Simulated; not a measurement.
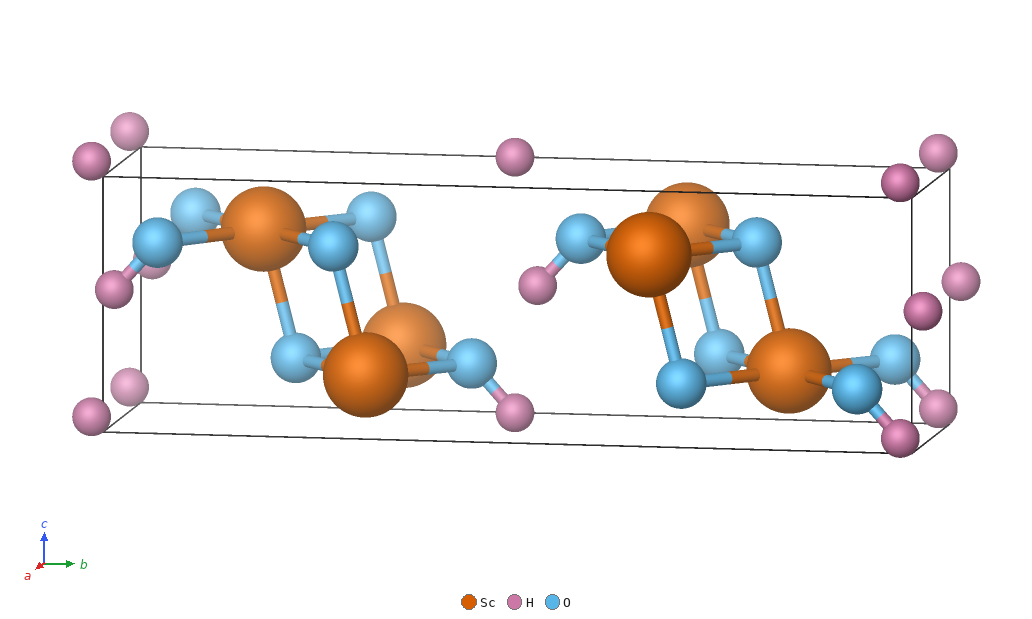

The crystal in a ball-and-stick representation, seen slightly off an axis. The frame is the conventional unit cell; atoms at its boundary are shown with their periodic copies.

Contacts drawn as bonds: H–O up to 1.27 Å, O–Sc up to 2.64 Å (cut-off distances).

The composition is ScHO2.

**What does the coordination shell of H look like?**

Each H has one O.

**How far does the bonding extend?**

The contacts within bonding distance build ScHO2 layers parallel to (010).

Origin of the cell: a structure listed in the Materials Project. What is shown is the relaxed result from DFT, PBEsol, plane waves, PAW.

Timing: the PBEsol relaxation behind this (8 atoms in its input) needed 58 s (wall time) on 4 threads of Arm Neoverse V1, with a peak memory of 0.47 GiB. The host was shared, and the program was a development build.
